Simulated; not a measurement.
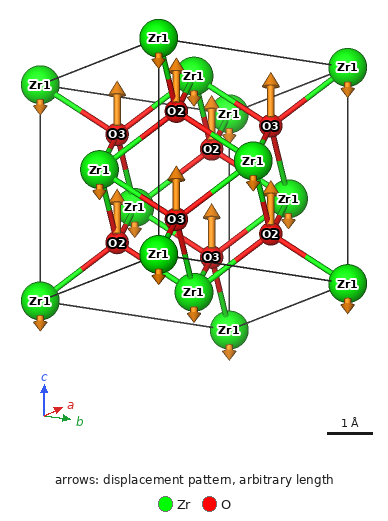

The lowest optical mode of solid ZrO₂ relaxed at 2 GPa, space group Fm-3m (No. 225), at the zone centre. The orange arrows give the relative displacements of the atoms. The picture is a ball-and-stick view of the conventional cell (4 times the calculation's cell), seen from a free direction. Lengths and directions refer to the drawn axes.

Method: DFT PBEsol, scalar-relativistic, plane waves, PAW.

Input file:
```yaml
crystal:
  lattice:
    - [0.0, 2.5255273339, 2.5255273339]
    - [2.5255273339, 0.0, 2.5255273339]
    - [2.5255273339, 2.5255273339, 0.0]
  atoms:
    - { symbol: Zr, position: [0.0, 0.0, 0.0] }
    - { symbol: O, position: [0.25, 0.25, 0.25] }
    - { symbol: O, position: [0.75, 0.75, 0.75] }
basis:
  ecutwfc: 420
kpoints:
  mp_grid: { grid: [8, 8, 8] }
hamiltonian:
  xc: pbesol
scf:
  occupations: { method: fixed }
output:
  eigenvalues: true
phonons:
  method: dfpt
  dielectric: true
  rigid_motions: translations
  eigenvectors: true
```

Command:
```bash
dft run input.yaml --threads 1 --pin off --max-ram 3072MiB --backend cpu --events-out ev --progress --plain --runs-dir out
```

Frequencies are those without the non-analytic (LO–TO) term.

**Is this crystal at a minimum with respect to the drawn distortion?**

Yes: this softest mode has a real frequency, and so have all others here. That speaks for this wave vector alone: the rest of the zone isn't judged here. This is the T₁u mode (triply degenerate; one member of the set is drawn) at 31.6 meV, the lowest optical level, infrared-active by symmetry. The O sublattice moves against the Zr sublattice, along c; the kinetic energy is shared as O 74 %, Zr 26 %. Its infrared intensity is 96 (D/Å)²/amu for the set. The value is the transverse one; the longitudinal partner lies at 656 cm⁻¹.

The PBEsol phonon run behind this took 12 s on one thread of Intel Xeon Platinum 8488C (Sapphire Rapids), with a peak memory of 0.57 GiB. The host was shared, and the program was a development build.
